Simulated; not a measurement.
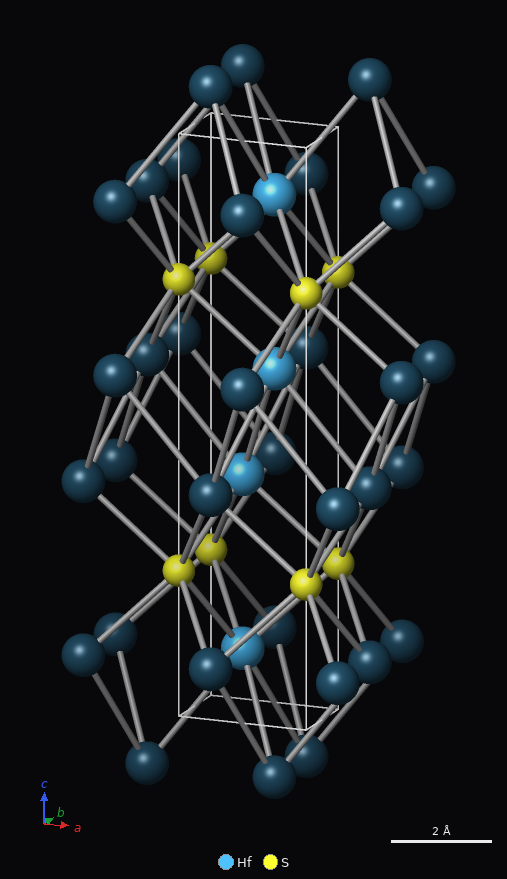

The figure gives a ball-and-stick picture of the atoms, viewed slightly off an axis. The lines enclose the conventional unit cell; boundary atoms appear with their images. Bonds that leave the box are completed with the atoms at their other ends, in fainter colours. Cell: a = 3.39 Å, b = 3.39 Å, c = 11.80 Å, α = 90.00°, β = 90.00°, γ = 120.00°.

The structure comes from a structure listed in the Materials Project. Earlier steps of the study may have refined or changed the cell and positions. The program was used for an electronic-structure calculation on it.

### What can be read from this drawing?

Its composition is Hf2S. Its lattice is primitive hexagonal, its space group P6_3/mmc (No. 194). Cell content 4 Hf, 2 S; Z = 2. About every Hf there are three Hf and three S (about 3.1 Å to Hf, 2.6 Å to S). About every S there are six Hf in a trigonal prismatic arrangement at about 2.6 Å. Some metal-metal contacts may not be counted. The bonds build a three-dimensional framework.

Computational set-up: DFT r2SCAN, scalar-relativistic, plane waves, PAW, a 500 eV plane-wave basis, a 12×12×4 mesh of k-points, Gaussian smearing of 0.1 eV, no spin polarisation.

### Does it come out as a metal, or with a gap?

No gap: in this calculation bands cross the Fermi level.

### What does a Bader analysis give?

Hf +0.72 e; S -1.44 e.

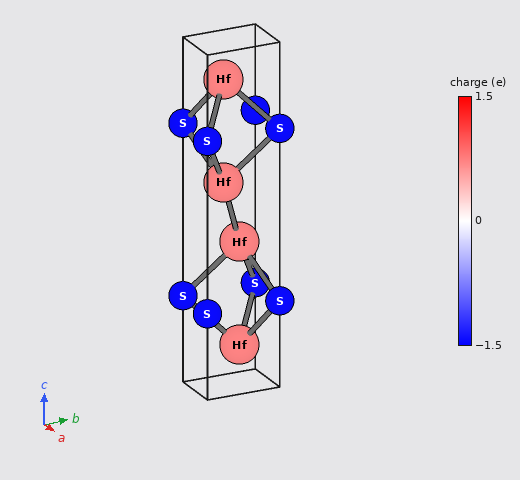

The atoms coloured by those charges. The run's cell of 6 atoms is drawn.

### Is this an equilibrium geometry for the method given?

No. The largest force is 0.07 eV/Å, on Hf. The pressure is -1.3 GPa, so the cell would contract. The stress isn't hydrostatic: its largest component is 2.0 GPa in size.

The r2SCAN single point behind this (6 atoms in its input) took 3.6 min of wall time on one thread of Intel Xeon Platinum 8259CL (Skylake/Cascade Lake), with a peak memory of 1.2 GiB. Command: `dft run input.yaml --threads 1 --pin off --max-ram 2560MiB --backend cpu --events-out ev --progress --plain --runs-dir out`. The host was shared, so the time is rough. The program was a development build.
